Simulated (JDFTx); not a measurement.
## Ca: 7 runs along one coordinate

System: Ca (I4/mmm, 1 atom in the cell).
Method: Kohn-Sham DFT of a periodic cell, PBE, PseudoDojo-SR-PBE-0.5-standard, no spin polarisation (JDFTx 1.7.0 (patched build)).

The 7 runs differ only in the geometry, by an even scaling of the cell at fixed fractional positions. The structure derives from a Materials Project entry.

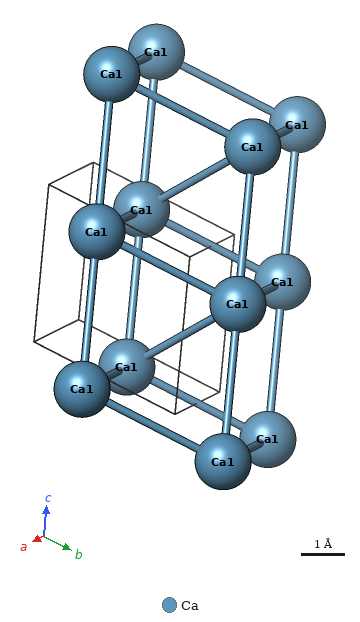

Figure 1. The structure of run 4 (ball-and-stick view of the cell of the calculation, repeated 2 × 2 × 2, seen slightly off an axis; atoms are numbered from 1 in the order of the input).

**Input of run 4**
```
lattice \
   -4.1672333165     4.1672333165     4.1672333165 \
    4.1672333165    -4.1672333165     4.1672333165 \
    4.1500555291     4.1500555291    -4.1500555291
coords-type Lattice
ion Ca     0.5000000000     0.5000000000     0.0000000000 1

ion-species pseudo/Ca.upf
elec-cutoff 34
elec-ex-corr gga-PBE
kpoint-folding 9 9 9
elec-smearing Fermi 0.0018374661
elec-n-bands 10
electronic-SCF nIterations 100 energyDiffThreshold 1e-08
electronic-minimize nIterations 30 energyDiffThreshold 1e-7
forces-output-coords Cartesian

dump-name run.$VAR
dump End Ecomponents EigStats BandEigs Kpoints Forces Stress ElecDensity Dtot KEdensity
```

Command:
```bash
jdftx -c 1 -i Ca.in -o Ca.out
```

Run 6 differs from it as follows:
```diff
-   -4.1672333165     4.1672333165     4.1672333165 \
-    4.1672333165    -4.1672333165     4.1672333165 \
-    4.1500555291     4.1500555291    -4.1500555291
+   -4.2220716224     4.2220716224     4.2220716224 \
+    4.2220716224    -4.2220716224     4.2220716224 \
+    4.2046677857     4.2046677857    -4.2046677857
```

**Results, with one run withheld**

```tsv
run	volume per atom (Å³)	free energy per atom, from the lowest run given (meV)	pressure (GPa)
1	40.155	5.24	0.85
2	41.009	1.64	0.41
3	41.864	0.00	0.11
4	42.718	0.18	−0.25
5	43.573	2.08	−0.58
6	44.427	?	?
7	45.281	10.55	−1.08
```

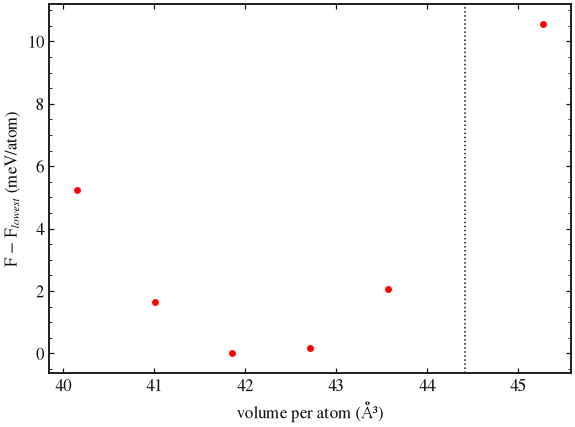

Figure 2. Free energy per atom of the runs given; the dotted line marks run 6.

Fit the runs given and predict run 6.

A cubic polynomial in V^(−2/3) (the Birch–Murnaghan form), fitted to the 6 runs given, misses them by under 0.01 meV per atom. With x = V^(−2/3) − 0.08227 Å⁻², it reads F = −0.10267 − 334.11 x + 7.2304e+05 x² − 7.2469e+06 x³ (meV per atom). At run 6 it gives 5.57 meV per atom, and the run itself gives 5.58. The slope of the fit gives a pressure −dF/dV of −0.80 GPa there, and the run prints −0.81 GPa. The fit has its minimum at 42.199 Å³ per atom, where V d²F/dV² gives 16.5 GPa. Cell shape and fractional positions are held, so this is the stiffness under even scaling; the relaxed bulk modulus wasn't computed.

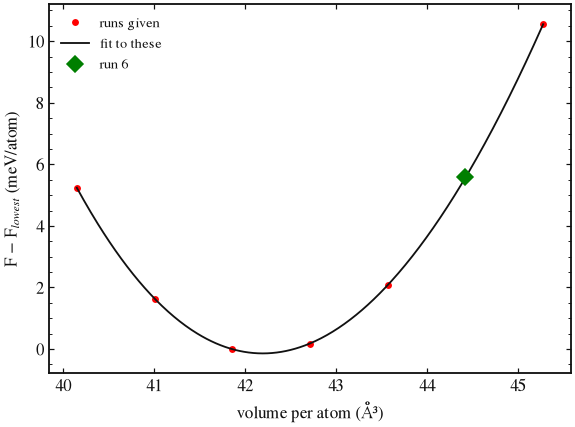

Figure 3. The fit and the withheld run.

**Some lines of the output (run 6)**
```
[...]
unit cell volume = 299.808
     Etot =      -36.8937978713155985
        F =      -36.8943227834673593
	HOMO-LUMO gap: +0.002103
	Optical gap  : +0.004270 at state 31 ( [ +0.111111 +0.222222 +0.333333 ] spin 0 )
```

Time and hardware: 7 timed runs behind this (PBE equation of state) needed 88 s to 1.9 min of wall time each (median 96 s), on one thread of Arm Neoverse V2. The hosts were shared, so the times are rough.
